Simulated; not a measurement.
System: Sr₂MgIrO₆.

Space group Fm-3m; not relaxed (largest force 0.5 eV/Å); the calculation finds a residual pressure of about −7 GPa at this fixed cell; spin-polarised. It comes out metallic at this level (no Hubbard term), which in such compounds can be an artefact. Net moment 1.4 μB in the 10-atom cell of the calculation; not all magnetic orders were tried. Spin-orbit coupling, left out here, splits and shifts the levels of such heavy elements, by tenths of an eV up to several eV. The cell comes from a database of computed structures, not from a measurement.

```yaml
crystal:
  lattice:
    - [7.97299, 0.00000, 0.00000]
    - [0.00000, 7.97299, 0.00000]
    - [0.00000, 0.00000, 7.97299]
  atoms:
    - { symbol: Sr, position: [0.75000, 0.25000, 0.25000] }
    - { symbol: Sr, position: [0.25000, 0.75000, 0.25000] }
    - { symbol: Sr, position: [0.25000, 0.25000, 0.75000] }
    - { symbol: Sr, position: [0.75000, 0.75000, 0.75000] }
    - { symbol: Sr, position: [0.25000, 0.25000, 0.25000] }
    - { symbol: Sr, position: [0.75000, 0.75000, 0.25000] }
    - { symbol: Sr, position: [0.75000, 0.25000, 0.75000] }
    - { symbol: Sr, position: [0.25000, 0.75000, 0.75000] }
    - { symbol: Mg, position: [0.00000, 0.00000, 0.00000] }
    - { symbol: Mg, position: [0.50000, 0.50000, 0.00000] }
    - { symbol: Mg, position: [0.50000, 0.00000, 0.50000] }
    - { symbol: Mg, position: [0.00000, 0.50000, 0.50000] }
    - { symbol: Ir, position: [0.50000, 0.00000, 0.00000] }
    - { symbol: Ir, position: [0.00000, 0.50000, 0.00000] }
    - { symbol: Ir, position: [0.00000, 0.00000, 0.50000] }
    - { symbol: Ir, position: [0.50000, 0.50000, 0.50000] }
    - { symbol: O, position: [0.50000, 0.00000, 0.24383] }
    - { symbol: O, position: [0.00000, 0.50000, 0.24383] }
    - { symbol: O, position: [0.00000, 0.00000, 0.74383] }
    - { symbol: O, position: [0.50000, 0.50000, 0.74383] }
    - { symbol: O, position: [0.50000, 0.24383, 0.00000] }
    - { symbol: O, position: [0.00000, 0.74383, 0.00000] }
    - { symbol: O, position: [0.00000, 0.24383, 0.50000] }
    - { symbol: O, position: [0.50000, 0.74383, 0.50000] }
    - { symbol: O, position: [0.00000, 0.25617, 0.00000] }
    - { symbol: O, position: [0.50000, 0.75617, 0.00000] }
    - { symbol: O, position: [0.50000, 0.25617, 0.50000] }
    - { symbol: O, position: [0.00000, 0.75617, 0.50000] }
    - { symbol: O, position: [0.25617, 0.00000, 0.00000] }
    - { symbol: O, position: [0.75617, 0.50000, 0.00000] }
    - { symbol: O, position: [0.75617, 0.00000, 0.50000] }
    - { symbol: O, position: [0.25617, 0.50000, 0.50000] }
    - { symbol: O, position: [0.00000, 0.00000, 0.25617] }
    - { symbol: O, position: [0.50000, 0.50000, 0.25617] }
    - { symbol: O, position: [0.50000, 0.00000, 0.75617] }
    - { symbol: O, position: [0.00000, 0.50000, 0.75617] }
    - { symbol: O, position: [0.74383, 0.00000, 0.00000] }
    - { symbol: O, position: [0.24383, 0.50000, 0.00000] }
    - { symbol: O, position: [0.24383, 0.00000, 0.50000] }
    - { symbol: O, position: [0.74383, 0.50000, 0.50000] }
```

All numbers below come from DFT PBEsol, scalar-relativistic, plane waves, PAW.

**Which states lie at the band edges, or at the Fermi level if it is a metal?**

The calculation finds no gap at the Fermi level (semilocal functionals can close small gaps).
The states at the Fermi level: O 2p (55 %) and Ir 5d (45 %) by Löwdin projection on a minimal orbital set; in space O about 55 %, Ir about 40 %, Sr little and Mg little.

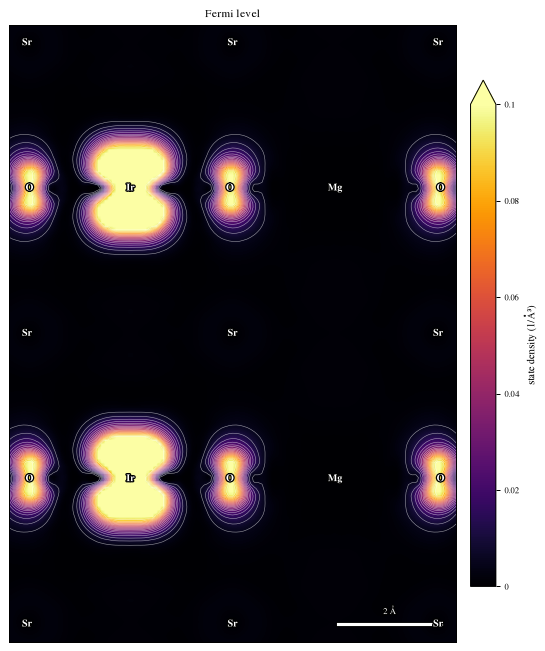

Computed densities of these states (window −0.25 to +0.25 eV about the Fermi level) on the (011) plane of the conventional cell.

The plotted fields are those of the smooth pseudo-waves, so they aren't physical inside the PAW spheres.

Cost of the run: 17 s on 2 threads of Arm Neoverse N1, with other jobs on the host, peak memory 0.59 GiB.
